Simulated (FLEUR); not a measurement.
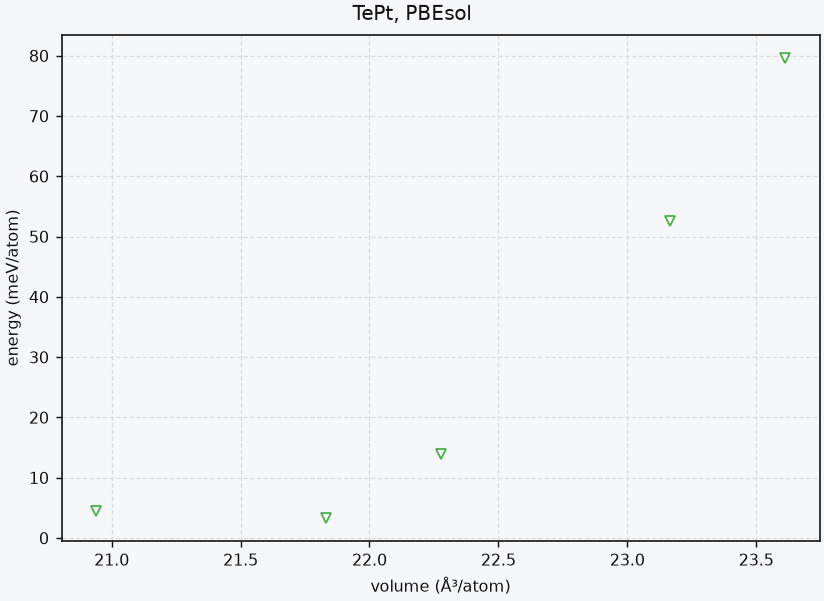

The picture above shows the energy against volume for TePt, space group P6_3/mmc (No. 194).

Structure:
```cif
data_structure
_symmetry_space_group_name_H-M 'P 1'
_symmetry_Int_Tables_number 1
_cell_length_a 4.2629
_cell_length_b 4.2629
_cell_length_c 5.6618
_cell_angle_alpha 90.000
_cell_angle_beta 90.000
_cell_angle_gamma 120.000
_cell_volume 89.10
loop_
_atom_site_label
_atom_site_type_symbol
_atom_site_fract_x
_atom_site_fract_y
_atom_site_fract_z
_atom_site_occupancy
Pt1 Pt 0.00000 0.00000 0.00000 1
Pt2 Pt 0.00000 0.00000 0.50000 1
Te1 Te 0.33333 0.66667 0.25000 1
Te2 Te 0.66667 0.33333 0.75000 1
```

Calculation (FLEUR MaX-R8.1 (later development tree)): all-electron LAPW DFT, no spin polarisation; energies at scaled volumes of the given cell, shape and fractions fixed, counted from the fit's minimum, third-order Birch-Murnaghan fit. Level: PBEsol.

```json
{"setting": "k mesh", "value": "7×7×5"}
{"setting": "occupations", "value": "Fermi–Dirac"}
{"setting": "smearing width", "value": "0.05 eV"}
{"setting": "potentials", "value": "all electron"}
{"setting": "program settings", "value": "basis FLAPW, kmax 4.1 1/bohr"}
```

The points at volume 21.38 Å³/atom and 22.72 Å³/atom are left out of the plot. What values does the calculation give there?

| volume (Å³/atom) | energy (meV/atom) |
| --- | --- |
| 21.38 | 0.03 |
| 22.72 | 30.53 |

Keep in mind: spin-orbit coupling left out, heavy elements; the atomic fractions, and in a volume scan the shape, are frozen while scaling, which makes layered, chain and framework solids too stiff.
